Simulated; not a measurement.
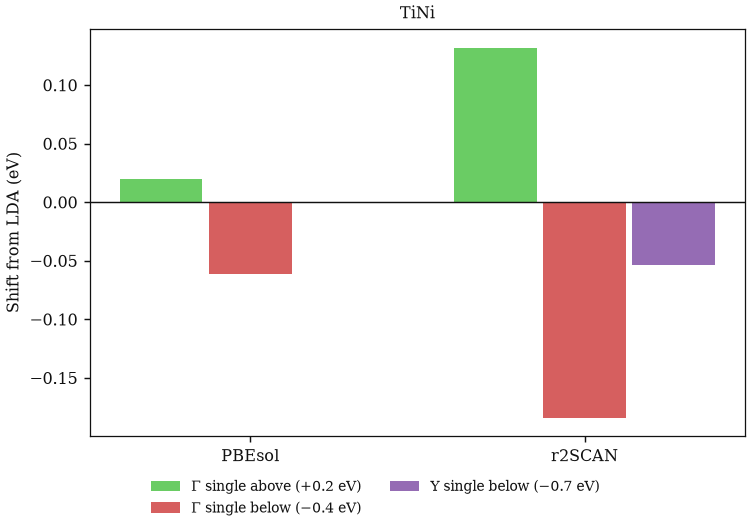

Levels near the Fermi level of TiNi, space group P2_1/m (No. 11), 4 atoms in the cell (a = 2.88 Å, b = 4.11 Å, c = 4.67 Å, α = 90.00°, β = 97.94°, γ = 90.00°), a metal, by three methods on one cell, as shifts from LDA. Each level is counted from the Fermi level of its run and named by k point, degeneracy (spin aside) and side; the legend gives its LDA energy. In reduced coordinates of the cell that was run, Y is (0, 0, 0.5). The cell is at −11 GPa in LDA.

**Which method departs most from LDA, and how?**

r2SCAN: it moves Γ single above by +0.13 eV, Γ single below by −0.18 eV and Y single below by −0.05 eV. At these levels the other method stays within 0.06 eV of LDA.

| method | Γ single above (eV) | Γ single below (eV) | Y single below (eV) |
| --- | --- | --- | --- |
| LDA | 0.18 | −0.35 | −0.70 |
| PBEsol | 0.20 | −0.41 | −0.70 |
| r2SCAN | 0.31 | −0.54 | −0.75 |

Settings. LDA: all-electron LAPW, 9×7×6 k mesh, Fermi-Dirac smearing of 0.05 eV. PBEsol: all-electron LAPW, 9×7×6 k mesh, Fermi-Dirac smearing of 0.05 eV. r2SCAN: all-electron LAPW, 9×7×6 k mesh, Fermi-Dirac smearing of 0.05 eV. No run carries moments or holds spin-orbit coupling.

The Fermi levels are those of this mesh and smearing.

Wall time of the runs with 4 atoms in the input: LDA single point, 46 s on 4 threads of Intel Xeon Platinum 8375C (Ice Lake); PBEsol band structure, 50 s on 4 threads of Arm Neoverse V2; r2SCAN single point, 1.7 min on 4 threads of Intel Xeon Platinum 8375C (Ice Lake). This isn't a like-for-like benchmark. The hosts were shared, and the program was a development build.
